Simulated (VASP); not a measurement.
## Energy of Zr₂Cu along an even scaling of the cell

System: Zr₂Cu (I4/mmm, 3 atoms in the cell).
Method: Kohn-Sham DFT of a periodic cell, PBE, VASP PAW PBE potentials, recommended, no spin polarisation (VASP 6.6.1).

The 7 runs differ only in the geometry, by an even scaling of the cell at fixed fractional positions. The structure derives from a Materials Project entry.

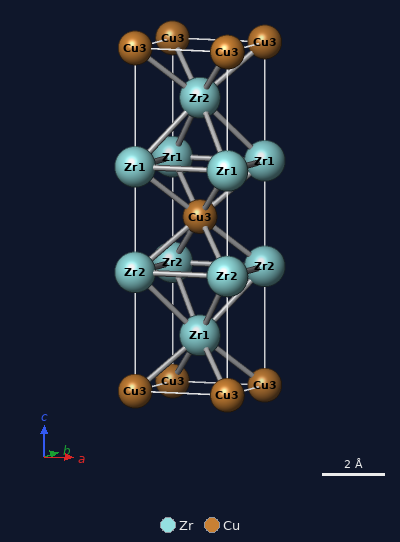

Figure 1. The structure of run 4 (ball-and-stick view of the cell 2 times as large as that of the calculation, set on its symmetry axes, seen slightly off an axis; atoms are numbered from 1 in the order of the input).

## INCAR of run 4
```
SYSTEM = Zr2Cu
PREC = Accurate
ENCUT = 520
EDIFF = 1E-7
ISMEAR = -1
SIGMA = 0.05
LREAL = .FALSE.
LASPH = .TRUE.
NELM = 60
ALGO = Normal
ISIF = 2
LWAVE = .FALSE.
LCHARG = .FALSE.
GGA = PE
NBANDS = 24
```

## KPOINTS of run 4
```
regular mesh
0
G
  12 12 12
  0 0 0
```

## POSCAR of run 4
```
Zr2Cu
1.0
   -1.6108360691      1.6108360691      5.5890778568
    1.6108360691     -1.6108360691      5.5890778568
    1.6108360691      1.6108360691     -5.5890778568
Zr Cu
2 1
Direct
    0.6537250600      0.6537250600      0.0000000000
    0.3462749400      0.3462749400      0.0000000000
    0.0000000000      0.0000000000      0.0000000000
```

Command:
```bash
cat potpaw_PBE.64/Zr_sv/POTCAR potpaw_PBE.64/Cu/POTCAR > POTCAR
mpirun -np 1 vasp_std > vasp.out
```

Run 2 has the same physical settings and fractional positions; its lattice vectors (Å) are:
```
  -1.589065    1.589065    5.513541
   1.589065   -1.589065    5.513541
   1.589065    1.589065   -5.513541
```

## Results, with one run withheld

| run | volume per atom (Å³) | free energy per atom, from the lowest run given (meV) | pressure (GPa) |
| --- | --- | --- | --- |
| 1 | 18.176 | 34.45 | 8.78 |
| 2 | 18.563 | ? | ? |
| 3 | 18.950 | 5.27 | 3.28 |
| 4 | 19.337 | 0.00 | 0.91 |
| 5 | 19.723 | 0.18 | −1.22 |
| 6 | 20.110 | 5.30 | −3.15 |
| 7 | 20.497 | 14.90 | −4.92 |

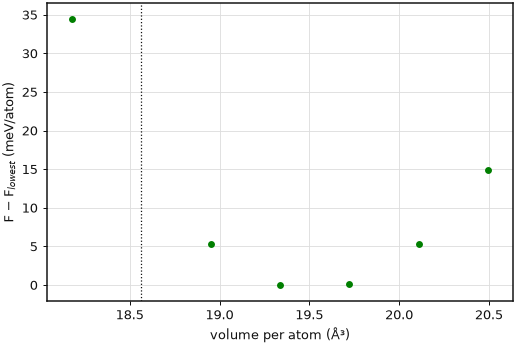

Figure 2. Free energy per atom of the runs given; the dotted line marks run 2.

Estimate the energy of run 2 from the others.

A cubic polynomial in V^(−2/3) (the Birch–Murnaghan form), fitted to the 6 runs given, misses them by under 0.01 meV per atom. With x = V^(−2/3) − 0.13831 Å⁻², it reads F = −0.46102 + 548.28 x + 7.8223e+05 x² − 2.4536e+05 x³ (meV per atom). At run 2 it gives 16.54 meV per atom, and the run itself gives 16.55. The slope of the fit gives a pressure −dF/dV of 6.00 GPa there, and the run prints 5.91 GPa. The two needn't agree exactly: the fit is approximate, and the printed stress carries an error of its own. The fit has its minimum at 19.515 Å³ per atom, where V d²F/dV² gives 109 GPa. Cell shape and fractional positions are held, so this is the stiffness under even scaling; the relaxed bulk modulus wasn't computed.

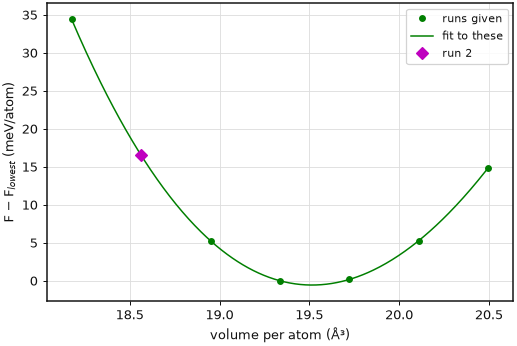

Figure 3. The fit and the withheld run.

## OSZICAR and lines of OUTCAR (run 2)
```
N       E                     dE             d eps       ncg     rms          rms(c)
DAV:   1     0.363264740005E+03    0.36326E+03   -0.17477E+04  7968   0.175E+03
DAV:   2     0.847030579848E+01   -0.35479E+03   -0.34260E+03  8720   0.452E+02
DAV:   3    -0.210550936258E+02   -0.29525E+02   -0.28347E+02 13168   0.118E+02
DAV:   4    -0.235934050674E+02   -0.25383E+01   -0.25237E+01 11296   0.256E+01
DAV:   5    -0.237157307031E+02   -0.12233E+00   -0.12227E+00 12088   0.530E+00    0.229E+01
DAV:   6    -0.274117087532E+02   -0.36960E+01   -0.69784E+01  9488   0.189E+02    0.146E+01
DAV:   7    -0.213697421765E+02    0.60420E+01   -0.20009E+01 10880   0.548E+01    0.542E+00
DAV:   8    -0.221020738566E+02   -0.73233E+00   -0.70452E+00 11016   0.470E+01    0.980E+00
DAV:   9    -0.211831188381E+02    0.91896E+00   -0.57894E+00 11456   0.518E+01    0.206E+00
DAV:  10    -0.211567102609E+02    0.26409E-01   -0.55979E-01 10320   0.128E+01    0.128E+00
DAV:  11    -0.211566184067E+02    0.91854E-04   -0.88723E-02 10120   0.523E+00    0.559E-01
DAV:  12    -0.211516943451E+02    0.49241E-02   -0.10508E-02 13264   0.186E+00    0.241E-01
DAV:  13    -0.211513919694E+02    0.30238E-03   -0.98437E-04 10648   0.320E-01    0.182E-01
DAV:  14    -0.211508317041E+02    0.56027E-03   -0.15311E-03 12224   0.847E-01    0.142E-02
DAV:  15    -0.211508444988E+02   -0.12795E-04   -0.12737E-04  9560   0.689E-02    0.196E-02
DAV:  16    -0.211508410881E+02    0.34107E-05   -0.15946E-05 10952   0.755E-02    0.147E-03
DAV:  17    -0.211508413238E+02   -0.23568E-06   -0.14795E-06  9552   0.136E-02    0.414E-03
DAV:  18    -0.211508411478E+02    0.17599E-06   -0.35120E-07  7080   0.126E-02    0.171E-03
DAV:  19    -0.211508411319E+02    0.15902E-07   -0.12807E-07  5824   0.783E-03
   1 F= -.21150841E+02 E0= -.21143369E+02  d E =-.149443E-01
[... from OUTCAR:]
  free energy    TOTEN  =       -21.15084113 eV
  energy without entropy =      -21.13589686  energy(sigma->0) =      -21.14336900
 E-fermi :   9.2944     XC(G=0): -11.6555     alpha+bet :-16.1736
  free  energy   TOTEN  =       -21.1508411319 eV
  energy  without entropy=      -21.1358968615  energy(sigma->0) =      -21.14336900
```

Wall-clock times with 3 atoms in the input: PBE single point, 6.6 min; PBE equation of state (6 runs), 5.6 to 7.3 min each. They ran on one MPI rank of Intel Xeon 6975P-C (Granite Rapids). Each time covers all that its run computed. The hosts were shared, so the times are rough.
